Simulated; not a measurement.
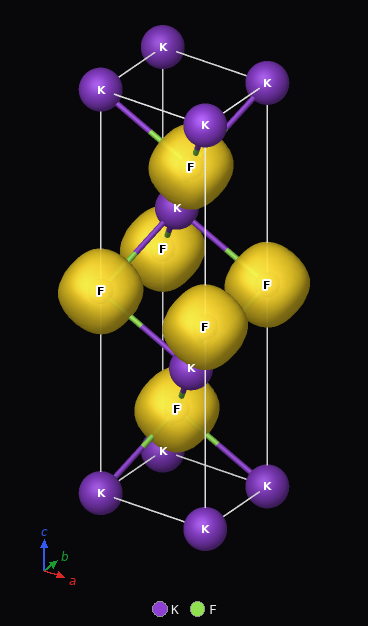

KF. Isosurface of the ELF at 0.65 (yellow), seen slightly off an axis. Core shells and regions of very low density are left out. Sticks mark near contacts.

Space group R-3m; computed pressure about 3 GPa in this cell.

Theory: DFT LDA, scalar-relativistic, plane waves, PAW.

Core electrons are frozen (PAW), and the valence fields are smoothed inside the atomic spheres.

Describe the localisation domains.

At this value the surface marks out three regions wrapped around F (the valence shell of each), counted in one cell of 6 atoms. Any copies at cell faces, edges or corners count once.

Values along some short contacts:
K–F (2.53 Å): the ELF is about 0.05 at the midpoint; a closed-shell, largely ionic contact.

Timing: the LDA single point behind this (2 atoms in its input) took 2.1 s on one thread of Arm Neoverse V2. The host was shared, and the program was a development build.
